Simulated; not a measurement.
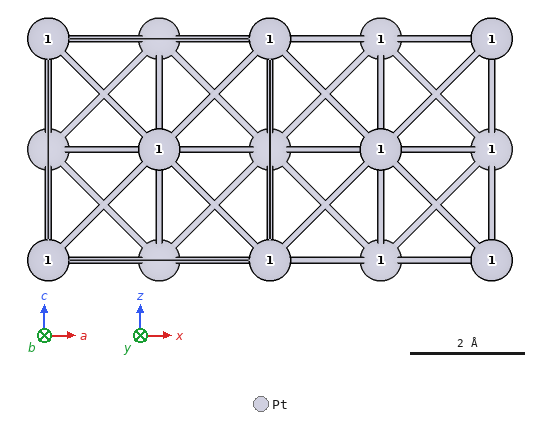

A scan of crystalline Pt (Fm-3m): the cell is strained equally along x and y and separately along z, with the atoms kept at their fractional coordinates. x, y and z are the Cartesian axes of the input. The picture shows the reference cell. Style: ball-and-stick. Shown: the conventional cell (4 times the calculation's cell), repeated 2 × 2 × 1 with one cell outlined, along the b axis. Lengths and directions refer to the drawn axes.

Computed with an electronic-structure code, DFT r2SCAN, scalar-relativistic, plane waves, PAW. (plane-wave cutoff 500 eV; k-point mesh 20 × 20 × 20; occupations gaussian; smearing width 0.15 eV; no spin polarisation). Energies (free energies at the smearing named) are counted from the cell as listed in its source, which wasn't relaxed.

```
CELL_PARAMETERS angstrom
0.00000 1.95790 1.95790
1.95790 0.00000 1.95790
1.95790 1.95790 0.00000
ATOMIC_POSITIONS crystal
Pt 0.00000 0.00000 0.00000
```

Question: What energies does the calculation give on a grid with rows −0.050, −0.025, 0.000, 0.025, 0.050 and columns −0.050, −0.025, 0.000, 0.025, 0.050 (strain along x and y; strain along z)?

Answer: Rows: strain along x and y; columns: strain along z; values in meV/atom.

|  | −0.050 | −0.025 | 0.000 | 0.025 | 0.050 |
| --- | --- | --- | --- | --- | --- |
| −0.050 | 465 | 328 | 228 | 158 | 115 |
| −0.025 | 215 | 125 | 66 | 32 | 21 |
| 0.000 | 72 | 24 | 0 | −2 | 13 |
| 0.025 | 14 | 1 | 8 | 32 | 71 |
| 0.050 | 21 | 39 | 72 | 119 | 177 |

In pairs of (strain along x and y; strain along z): the lowest computed point lies at (0.000, 0.025) (−2 meV/atom), the highest at (−0.050, −0.050) (465 meV/atom). The valley is tilted: raising the in-plane strain is made harder by raising the strain along z. Over the ranges scanned the energy rises more along the first axis, the in-plane strain. The pressure runs from −24.3 GPa at (0.050, 0.050) to 74.4 GPa at (−0.050, −0.050).

As a map, interpolated between the computed points (dots):

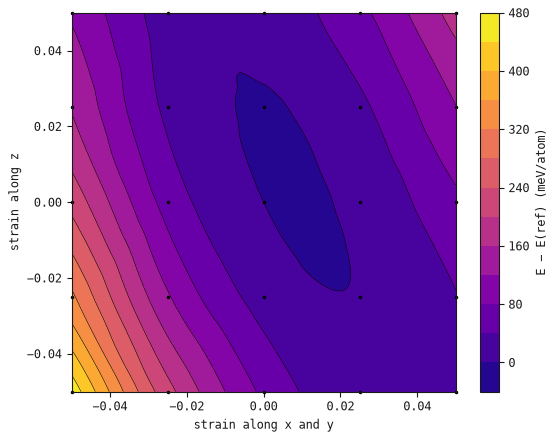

Run times: 25 of the runs behind this (r2SCAN single point) took 6.5 to 40 s of wall time each (median 26 s), on one thread of Intel Xeon Platinum 8259CL (Skylake/Cascade Lake) or Intel Xeon at 2.5 GHz (Skylake/Cascade Lake). Launch command: `dft run input.yaml --threads 1 --pin off --max-ram 2560MiB --backend cpu --events-out ev --progress --plain --runs-dir out`. The hosts were shared with other jobs. The program was a development build.
